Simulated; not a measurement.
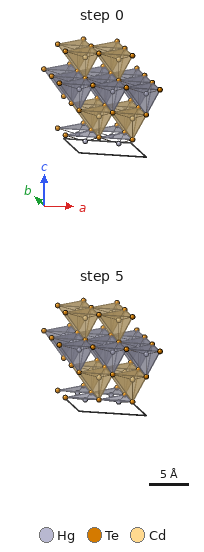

The structure of a slab of composition CdHgTe$_{2}$ (cut from the R3m phase) before (top) and after (bottom) a relaxation, at one scale.

Style: polyhedral. Shown: the 2 × 2 repeat of the cell, outlined in the plane, without the vacuum, slightly off an axis.

The slab is the (0 0 1) face of CdHgTe2.

Level of theory: DFT PBEsol, scalar-relativistic, plane waves, PAW. Settings: plane-wave cutoff 420 eV; k-point mesh 9 × 9 × 1; occupations gaussian; smearing width 0.1 eV; no spin polarisation; dipole correction; atoms relaxed in a fixed cell; force threshold 0.02 eV/Å; at most 60 steps.

Question: Summarise the run.

Answer: The largest move relative to the layer's centre is that of a Hg atom, 0.34 Å along the normal (+c). Largest moves by element: Hg 0.34 Å, Te 0.17 Å, Cd 0.03 Å. The cell doesn't change. Among the contacts that change: Hg–Te 2.821 → 2.994 Å, Cd–Te 2.814 → 2.981 Å, Hg–Te 2.816 → 2.689 Å, Cd–Te 2.814 → 2.936 Å. Among the angles between lasting bonds that change: Hg–Te–Cd 109.5° → 99.1°, Hg–Te–Hg 109.5° → 117.6°, Te–Hg–Te 109.5° → 117.6°. After 4 accepted moves (5 points after the start) the energy has fallen by 0.192 eV per cell of the calculation. Largest force component: 0.7 eV/Å at the start, 0.009 eV/Å at the end. 1 step only repeated the SCF at the same geometry. The run took 3.4 min on 4 threads of Intel(R) Xeon(R) Processor @ 2.50GHz (Skylake/Cascade Lake) (shared host), peak memory 1.5 GiB.
